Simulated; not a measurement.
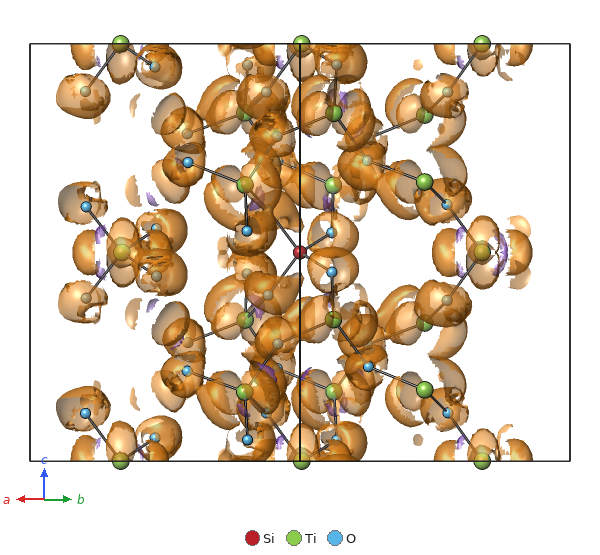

Si on a titanium site in TiO2 (54-site supercell, charge −1 at the neutral defect's positions). Change of density from the neutral defect, for each electron added, positive where density is gained: orange surfaces at +0.002 and purple ones at −0.002 1/Å³, in the supercell (defect at the centre) seen along [110] (the regions close to the nuclei are left out). Cores are masked to 0.8 Å (Si), 1.0 Å (Ti) and 0.6 Å (O).

Host space group P3_121; k mesh 3×3×1, Gaussian smearing of 0.05 eV; spin-polarised; the charge is compensated by a uniform background, with no correction for the cell's size. Periodic copies of the defect are only 9.2 Å apart, so its states may overlap. The defect started at one place with small seeded moments; other sites and spin states weren't tried.

The calculation used DFT PBE, scalar-relativistic, plane waves, PAW.

Core electrons are frozen (PAW), so the fields are smoothed inside the atomic spheres.

> Where does the charge come from or go?

The map is the change of the whole density, so it holds the host's screening as well as the carrier: under 10 % of it stands above the even share that like atoms far from the site hold, and under 10 % lies on the five atoms within 1.7 Å of the site, out of 54. Shares are sums over atomic cells sized by the Bader volumes. The moment goes from 0.0 to 0.7 μB; a value that isn't whole means levels partly filled under the smearing. The charged cell has no gap at its Fermi level and the moment changes by less than the charge: the charge is exchanged largely with partly filled bands or levels, so in this small cell it isn't a clean charge state of the defect, whatever the isolated defect does.

Run times: 4.2 min (charged defect), 9 s (perfect supercell) and 2.7 min (neutral defect), on 8 threads of Intel(R) Xeon(R) Platinum 8488C (Sapphire Rapids) (shared host).
